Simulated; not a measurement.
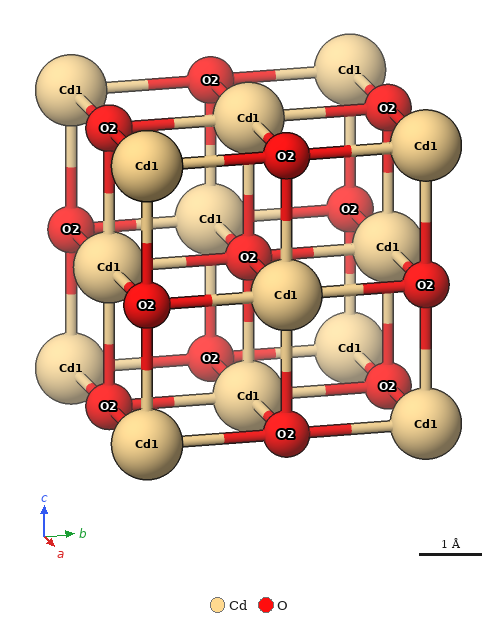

Fig. 1: The starting structure (ball-and-stick view of the cell 4 times as large as that of the calculation, set on its symmetry axes, seen slightly off an axis; atoms are numbered from 1 in the order of the input).

**CdO: geometry relaxation (part 1 of 2)**

The run: geometry relaxation of CdO (2 atoms in the cell). Method and program: DFT PBE, scalar-relativistic, plane waves, PAW, no spin polarisation.

The structure derives from a Materials Project entry. Figures and captions count atoms from 1; the log counts them from 0 in places.

## What the program printed
```
Engine: dft, aarch64-unknown-linux-gnu
Pseudopotentials: kind: paw
Pseudopotential: Cd, paw, valence charge 20, recommended cutoff 420 eV (normal), Cd.paw
Pseudopotential: O, paw, valence charge 6, recommended cutoff 420 eV (normal), O.paw
Functional definition: PBE
  parameter kappa = 0.804
  parameter beta = 0.06672455060314922
  exchange = pbe_x(kappa = kappa, mu = beta*pi^2/3)
  correlation = pbe_c(beta = beta)
Crystal: 2 atoms, lattice volume = 26.322 Å³
Basis set: ecut = 420 eV, 531 PW (Γ), exchange–correlation on 48×48×48 points (8 copies of the dense FFT grid, shifted against one another)
Bands: 17, of which v1, the nominal top of the filled ones, is band 13 counted from 1 (12 counted from 0)
Symmetry: 48 space group operations
Space group: Fm-3m (ITA 225), of the structure as read, at distance tolerance 3.0e-5 Å
k-points: 145 of 4096
Non-local potential: Cd, projectors of the file, l = 0: 3, l = 1: 2, l = 2: 2, l = 3: 1
Non-local potential: O, projectors of the file, l = 0: 2, l = 1: 2, l = 2: 1
PAW form: soft (Blöchl's): semilocal exchange-correlation on the pseudo side does not see the compensation charge
PAW one-centre angular grid: Cd, 590 points (default); XC on 64 Gauss nodes
PAW one-centre angular grid: O, 110 points (default); XC on 64 Gauss nodes
Initial density: superposition of atomic densities (neutral atoms: chi_scale 0, normalization atom), corrected by the library's trained network
Initial wavefunctions: pseudopotential atomic-orbital guess
Functional: x = pbe(κ = 0.804, μ = 0.2195149727645171), c = pbe(β = 0.06672455060314922)
SCF iter   1: F=—  HF=-8821.430853 eV  |F-HF|=—  |Δ(HF+E_count)|=         —  Δρ=1.03e-3  dr2=1.49e-4  ethr=1.77e-3  ⟨swp⟩=4.8  Hψ=10691  notcnv=0
preconditioner: auto → Kerker (q_TF=auto, 2.723 Å⁻¹)  [metal: Δε(μ)=0.100 eV  Ē_g=15.333 eV  σ=0.100 eV  W_gap=0.45  n_scr=14 (ndim 8)  ℏωp=30.7 eV  f_vac=0.002  D(μ)=0.09/eV (n_scr^D=0)]
SCF iter   2: F=—  HF=-8821.431241 eV  |F-HF|=—  |Δ(HF+E_count)|=   3.88e-4  Δρ=4.44e-4  dr2=2.42e-5  ethr=5.71e-7  ⟨swp⟩=2.2  Hψ=5057  notcnv=0
SCF iter   3: F=—  HF=-8821.431281 eV  |F-HF|=—  |Δ(HF+E_count)|=   4.06e-5  Δρ=1.76e-4  dr2=4.04e-6  ethr=9.32e-8  ⟨swp⟩=2.0  Hψ=3625  notcnv=0
SCF iter   4: F=—  HF=-8821.431284 eV  |F-HF|=—  |Δ(HF+E_count)|=   2.54e-6  Δρ=5.52e-5  dr2=2.75e-7  ethr=1.55e-8  ⟨swp⟩=2.1  Hψ=3214  notcnv=0
iter 5 did not close the SCF: its close was put off for the readings that it lacked (scf_convergence_deferred on its scf_iter line)
SCF iter   5: F=-8821.431284 eV  HF=-8821.431284 eV  |F-HF|=1.24e-8  |Δ(HF+E_count)|=   4.97e-7  Δρ=1.02e-5  dr2=1.20e-8  ethr=1.06e-9  ⟨swp⟩=2.0  Hψ=3771  notcnv=0
SCF iter   6: F=-8821.431284 eV  HF=-8821.431284 eV  |F-HF|=5.95e-10  |Δ(HF+E_count)|=   1.62e-8  Δρ=1.59e-6  dr2=5.75e-10  ethr=4.62e-11  ⟨swp⟩=4.0  Hψ=12327  notcnv=0
SCF 1 converged in 6 iterations: F = -8821.431284 eV  dr2 = 5.75e-10
  greatest PAW one-centre occupation: 1.000 electrons in one spin orbital (limit 2), on the Cd atom at site 0 (counted from 0), in its partial waves of l = 1
relax step   1: F+E_penalty+E_count = -8821.43128414 eV  Δ(F+E_penalty+E_count) = +0.000e0 eV  max|allowed force component| = 8.677e-30 eV/Å  Δτ_max = 0.0000 Å  P = +3.904 GPa  Ω = 26.322 Å³  (6 SCF iters, dr2 threshold 1.00e-7 eV, accepted)
Crystal: 2 atoms, lattice volume = 27.231 Å³
Initial density: handed on by an earlier stage of this run
Initial wavefunctions: those handed on with the density
iter 1 solved again at ethr=5.76e-6 eV; its pass at ethr=3.10e-3 eV (dr2=1.50e-3 eV) is discarded
SCF iter   1: F=—  HF=-8821.437198 eV  |F-HF|=—  |Δ(HF+E_count)|=         —  Δρ=2.48e-3  dr2=1.45e-3  ethr=5.76e-6  ⟨swp⟩=1.0  Hψ=14171  notcnv=0
preconditioner: auto → none  [insulator: Δε(μ)=0.168 eV  Ē_g=15.056 eV  σ=0.100 eV  W_gap=0.65  n_scr=14 (ndim 8)  ℏωp=30.2 eV  f_vac=0.006  D(μ)=0.12/eV (n_scr^D=0)  ε∞_Penn≈5.0]
SCF iter   2: F=—  HF=-8821.436854 eV  |F-HF|=—  |Δ(HF+E_count)|=   3.45e-4  Δρ=1.23e-3  dr2=2.26e-4  ethr=5.56e-6  ⟨swp⟩=2.7  Hψ=4483  notcnv=0
SCF iter   3: F=—  HF=-8821.436826 eV  |F-HF|=—  |Δ(HF+E_count)|=   2.79e-5  Δρ=3.28e-4  dr2=2.74e-5  ethr=8.68e-7  ⟨swp⟩=2.8  Hψ=4375  notcnv=0
SCF iter   4: F=—  HF=-8821.436825 eV  |F-HF|=—  |Δ(HF+E_count)|=   1.10e-6  Δρ=6.06e-5  dr2=8.15e-7  ethr=1.05e-7  ⟨swp⟩=2.0  Hψ=3768  notcnv=0
iter 5 did not close the SCF: its close was put off for the readings that it lacked (scf_convergence_deferred on its scf_iter line)
SCF iter   5: F=-8821.436825 eV  HF=-8821.436825 eV  |F-HF|=7.75e-10  |Δ(HF+E_count)|=   9.06e-8  Δρ=4.81e-6  dr2=3.82e-9  ethr=3.13e-9  ⟨swp⟩=2.1  Hψ=3012  notcnv=0
SCF iter   6: F=-8821.436825 eV  HF=-8821.436825 eV  |F-HF|=5.46e-12  |Δ(HF+E_count)|=   1.09e-9  Δρ=5.77e-7  dr2=4.59e-11  ethr=1.47e-11  ⟨swp⟩=4.5  Hψ=11789  notcnv=0
SCF 2 converged in 6 iterations: F = -8821.436825 eV  dr2 = 4.59e-11
  greatest PAW one-centre occupation: 1.000 electrons in one spin orbital (limit 2), on the Cd atom at site 0 (counted from 0), in its partial waves of l = 0
relax step   2: F+E_penalty+E_count = -8821.43682495 eV  Δ(F+E_penalty+E_count) = -5.541e-3 eV  max|allowed force component| = 3.681e-29 eV/Å  Δτ_max = 0.0000 Å  P = -0.792 GPa  Ω = 27.231 Å³  energy of the carried Pulay correction = -2.887e-3 eV  (6 SCF iters, dr2 threshold 2.00e-7 eV, accepted)
Crystal: 2 atoms, lattice volume = 27.073 Å³
iter 1 solved again at ethr=2.32e-7 eV; its pass at ethr=3.10e-3 eV (dr2=6.04e-5 eV) is discarded
SCF iter   1: F=—  HF=-8821.437740 eV  |F-HF|=—  |Δ(HF+E_count)|=         —  Δρ=4.09e-4  dr2=3.92e-5  ethr=2.32e-7  ⟨swp⟩=2.0  Hψ=13714  notcnv=0
preconditioner: auto → none  [insulator: Δε(μ)=0.168 eV  Ē_g=15.119 eV  σ=0.100 eV  W_gap=0.59  n_scr=14 (ndim 8)  ℏωp=30.3 eV  f_vac=0.003  D(μ)=0.11/eV (n_scr^D=0)  ε∞_Penn≈5.0]
SCF iter   2: F=—  HF=-8821.437729 eV  |F-HF|=—  |Δ(HF+E_count)|=   1.08e-5  Δρ=2.05e-4  dr2=5.92e-6  ethr=1.51e-7  ⟨swp⟩=2.4  Hψ=4002  notcnv=0
SCF iter   3: F=—  HF=-8821.437729 eV  |F-HF|=—  |Δ(HF+E_count)|=   6.53e-7  Δρ=5.63e-5  dr2=7.69e-7  ethr=2.28e-8  ⟨swp⟩=2.8  Hψ=4362  notcnv=0
iter 4 did not close the SCF: its close was put off for the readings that it lacked (scf_convergence_deferred on its scf_iter line)
SCF iter   4: F=-8821.437729 eV  HF=-8821.437729 eV  |F-HF|=2.71e-9  |Δ(HF+E_count)|=   1.09e-8  Δρ=9.66e-6  dr2=2.12e-8  ethr=2.96e-9  ⟨swp⟩=2.0  Hψ=3771  notcnv=0
iter 5 did not close the SCF: its close was put off for the readings that it lacked (scf_convergence_deferred on its scf_iter line)
SCF iter   5: F=-8821.437729 eV  HF=-8821.437729 eV  |F-HF|=7.28e-12  |Δ(HF+E_count)|=   1.58e-9  Δρ=8.10e-7  dr2=8.37e-11  ethr=8.14e-11  ⟨swp⟩=2.1  Hψ=3004  notcnv=0
SCF iter   6: F=-8821.437729 eV  HF=-8821.437729 eV  |F-HF|=3.64e-12  |Δ(HF+E_count)|=  2.55e-11  Δρ=8.65e-8  dr2=9.56e-13  ethr=1.00e-12  ⟨swp⟩=3.9  Hψ=10401  notcnv=0
SCF 3 converged in 6 iterations: F = -8821.437729 eV  dr2 = 9.56e-13
relax step   3: F+E_penalty+E_count = -8821.43772883 eV  Δ(F+E_penalty+E_count) = -9.039e-4 eV  max|allowed force component| = 6.114e-30 eV/Å  Δτ_max = 0.0000 Å  P = -0.037 GPa  Ω = 27.073 Å³  energy of the carried Pulay correction = -2.393e-3 eV  (6 SCF iters, dr2 threshold 2.00e-7 eV, accepted)
Initial wavefunctions: pseudopotential atomic-orbital guess (no wavefunctions were taken with the density)
iter 1 solved again at ethr=2.79e-8 eV; its pass at ethr=3.10e-3 eV (dr2=7.25e-6 eV) is discarded
SCF iter   1: F=—  HF=-8821.440440 eV  |F-HF|=—  |Δ(HF+E_count)|=         —  Δρ=2.72e-4  dr2=2.63e-6  ethr=2.79e-8  ⟨swp⟩=3.0  Hψ=16861  notcnv=0
preconditioner: auto → none  [insulator: Δε(μ)=0.168 eV  Ē_g=15.116 eV  σ=0.100 eV  W_gap=0.59  n_scr=14 (ndim 8)  ℏωp=30.3 eV  f_vac=0.003  D(μ)=0.11/eV (n_scr^D=0)  ε∞_Penn≈5.0]
SCF iter   2: F=—  HF=-8821.440467 eV  |F-HF|=—  |Δ(HF+E_count)|=   2.68e-5  Δρ=1.24e-4  dr2=4.07e-7  ethr=1.01e-8  ⟨swp⟩=2.0  Hψ=3771  notcnv=0
SCF iter   3: F=—  HF=-8821.440477 eV  |F-HF|=—  |Δ(HF+E_count)|=   9.98e-6  Δρ=2.28e-5  dr2=3.51e-8  ethr=1.57e-9  ⟨swp⟩=2.0  Hψ=3772  notcnv=0
SCF iter   4: F=—  HF=-8821.440477 eV  |F-HF|=—  |Δ(HF+E_count)|=   2.40e-7  Δρ=6.46e-6  dr2=3.95e-9  ethr=1.35e-10  ⟨swp⟩=2.0  Hψ=4173  notcnv=0
SCF iter   5: F=—  HF=-8821.440477 eV  |F-HF|=—  |Δ(HF+E_count)|=   1.24e-8  Δρ=1.04e-6  dr2=8.10e-11  ethr=1.52e-11  ⟨swp⟩=2.5  Hψ=4399  notcnv=0
SCF iter   6: F=-8821.440477 eV  HF=-8821.440477 eV  |F-HF|=1.82e-12  |Δ(HF+E_count)|=  2.84e-10  Δρ=9.91e-8  dr2=7.78e-13  ethr=1.00e-12  ⟨swp⟩=4.4  Hψ=8770  notcnv=0
SCF 4 converged in 6 iterations: F = -8821.440477 eV  dr2 = 7.78e-13
relax step   4: F+E_penalty+E_count = -8821.44047681 eV  Δ(F+E_penalty+E_count) = -2.748e-3 eV  max|allowed force component| = 5.259e-30 eV/Å  Δτ_max = 0.0000 Å  P = +0.104 GPa  Ω = 27.073 Å³  stress off target by 1.04e-1 GPa  SCF on the basis re-selected at this cell (its energy is not comparable with the rows above)  (6 SCF iters)
basis re-selected at this cell: Δ(F+E_penalty+E_count) = -2.748e-3 eV, ΔP = +0.141 GPa vs the last step (what re-selecting the basis moved, of the pressure what is left beyond the Pulay correction that the steps carried, after the strain that the cell walked since its last selection, with what the two solves' SCF thresholds leave and, on support functions, any second-order correction that the steps lacked; it is no measure of the basis error at this ecutwfc). This SCF's stress stands 1.04e-1 GPa from its target on what of the cell is left free (relax.cell.stress_tol is 5.00e-2 GPa) and its largest allowed force component is 5.26e-30 eV/Å (relax.f_tol is 5.00e-3 eV/Å): not within both, so this SCF does not close the relaxation
Crystal: 2 atoms, lattice volume = 27.095 Å³
iter 1 solved again at ethr=4.78e-9 eV; its pass at ethr=3.10e-3 eV (dr2=1.24e-6 eV) is discarded
SCF iter   1: F=—  HF=-8821.440417 eV  |F-HF|=—  |Δ(HF+E_count)|=         —  Δρ=5.58e-5  dr2=7.36e-7  ethr=4.78e-9  ⟨swp⟩=2.0  Hψ=13692  notcnv=0
preconditioner: auto → none  [insulator: Δε(μ)=0.168 eV  Ē_g=15.110 eV  σ=0.100 eV  W_gap=0.60  n_scr=14 (ndim 8)  ℏωp=30.3 eV  f_vac=0.003  D(μ)=0.11/eV (n_scr^D=0)  ε∞_Penn≈5.0]
SCF iter   2: F=—  HF=-8821.440416 eV  |F-HF|=—  |Δ(HF+E_count)|=   8.48e-7  Δρ=2.80e-5  dr2=1.11e-7  ethr=2.83e-9  ⟨swp⟩=2.1  Hψ=3694  notcnv=0
iter 3 did not close the SCF: its close was put off for the readings that it lacked (scf_convergence_deferred on its scf_iter line)
SCF iter   3: F=-8821.440416 eV  HF=-8821.440416 eV  |F-HF|=3.76e-9  |Δ(HF+E_count)|=   1.20e-8  Δρ=7.60e-6  dr2=1.43e-8  ethr=4.28e-10  ⟨swp⟩=2.8  Hψ=4371  notcnv=0
iter 4 did not close the SCF: its close was put off for the readings that it lacked (scf_convergence_deferred on its scf_iter line)
SCF iter   4: F=-8821.440416 eV  HF=-8821.440416 eV  |F-HF|=6.18e-11  |Δ(HF+E_count)|=  1.11e-10  Δρ=1.31e-6  dr2=4.03e-10  ethr=5.50e-11  ⟨swp⟩=2.0  Hψ=3771  notcnv=0
iter 5 did not close the SCF: its close was put off for the readings that it lacked (scf_convergence_deferred on its scf_iter line)
SCF iter   5: F=-8821.440416 eV  HF=-8821.440416 eV  |F-HF|=3.64e-12  |Δ(HF+E_count)|=  3.27e-11  Δρ=1.31e-7  dr2=2.02e-12  ethr=1.55e-12  ⟨swp⟩=2.1  Hψ=3002  notcnv=0
SCF iter   6: F=-8821.440416 eV  HF=-8821.440416 eV  |F-HF|=1.82e-12  |Δ(HF+E_count)|=  3.64e-12  Δρ=1.15e-8  dr2=1.61e-14  ethr=1.00e-12  ⟨swp⟩=3.0  Hψ=8667  notcnv=0
SCF 5 converged in 6 iterations: F = -8821.440416 eV  dr2 = 1.61e-14
relax step   5: F+E_penalty+E_count = -8821.44041635 eV  Δ(F+E_penalty+E_count) = +6.046e-5 eV  max|allowed force component| = 6.409e-30 eV/Å  Δτ_max = 0.0000 Å  P = +0.002 GPa  Ω = 27.095 Å³  energy of the carried Pulay correction = -6.758e-5 eV  (6 SCF iters, accepted)
iter 1 solved again at ethr=8.82e-9 eV; its pass at ethr=3.10e-3 eV (dr2=2.29e-6 eV) is discarded
SCF iter   1: F=—  HF=-8821.440490 eV  |F-HF|=—  |Δ(HF+E_count)|=         —  Δρ=6.71e-6  dr2=1.88e-9  ethr=8.82e-9  ⟨swp⟩=3.1  Hψ=17433  notcnv=0
SCF iter   2: F=—  HF=-8821.440489 eV  |F-HF|=—  |Δ(HF+E_count)|=   6.54e-7  Δρ=3.00e-6  dr2=3.02e-10  ethr=7.23e-12  ⟨swp⟩=2.0  Hψ=3973  notcnv=0
iter 3 did not close the SCF: its close was put off for the readings that it lacked (scf_convergence_deferred on its scf_iter line)
SCF iter   3: F=-8821.440489 eV  HF=-8821.440489 eV  |F-HF|=1.64e-11  |Δ(HF+E_count)|=  7.51e-10  Δρ=4.11e-7  dr2=1.04e-11  ethr=1.16e-12  ⟨swp⟩=2.0  Hψ=3772  notcnv=0
iter 4 did not close the SCF: its close was put off for the readings that it lacked (scf_convergence_deferred on its scf_iter line)
SCF iter   4: F=-8821.440489 eV  HF=-8821.440489 eV  |F-HF|=1.82e-12  |Δ(HF+E_count)|=  2.00e-11  Δρ=4.66e-8  dr2=1.97e-13  ethr=1.00e-12  ⟨swp⟩=1.0  Hψ=2465  notcnv=0
iter 5 did not close the SCF: its close was put off for the readings that it lacked (scf_convergence_deferred on its scf_iter line)
SCF iter   5: F=-8821.440489 eV  HF=-8821.440489 eV  |F-HF|=1.82e-12  |Δ(HF+E_count)|=  1.82e-12  Δρ=1.14e-8  dr2=1.83e-14  ethr=1.00e-12  ⟨swp⟩=1.0  Hψ=2465  notcnv=0
iter 6 did not close the SCF: its close was put off for the readings that it lacked (scf_convergence_deferred on its scf_iter line)
SCF iter   6: F=-8821.440489 eV  HF=-8821.440489 eV  |F-HF|=0.00e0  |Δ(HF+E_count)|=  3.64e-12  Δρ=6.15e-9  dr2=4.15e-15  ethr=1.00e-12  ⟨swp⟩=1.0  Hψ=2465  notcnv=0
SCF iter   7: F=-8821.440489 eV  HF=-8821.440489 eV  |F-HF|=0.00e0  |Δ(HF+E_count)|=    0.00e0  Δρ=8.59e-10  dr2=6.14e-17  ethr=1.00e-12  ⟨swp⟩=2.0  Hψ=6562  notcnv=0
SCF 6 converged in 7 iterations: F = -8821.440489 eV  dr2 = 6.14e-17
relax step   6: F+E_penalty+E_count = -8821.44048945 eV  Δ(F+E_penalty+E_count) = -7.310e-5 eV  max|allowed force component| = 5.785e-30 eV/Å  Δτ_max = 0.0000 Å  P = +0.004 GPa  Ω = 27.095 Å³  stress off target by 3.63e-3 GPa  SCF on the basis re-selected at this cell (its energy is not comparable with the rows above)  (7 SCF iters)
```

Run time: a run of the PBE cell relaxation behind this (2 atoms in its input) needed 38 s of wall time on one thread of Arm Neoverse N1, with a peak memory of 0.35 GiB. Command: `dft run input.yaml --threads 1 --pin off --max-ram 2560MiB --backend cpu --events-out ev --progress --plain --runs-dir out`. The host was shared, so the time is rough. The program was a development build.
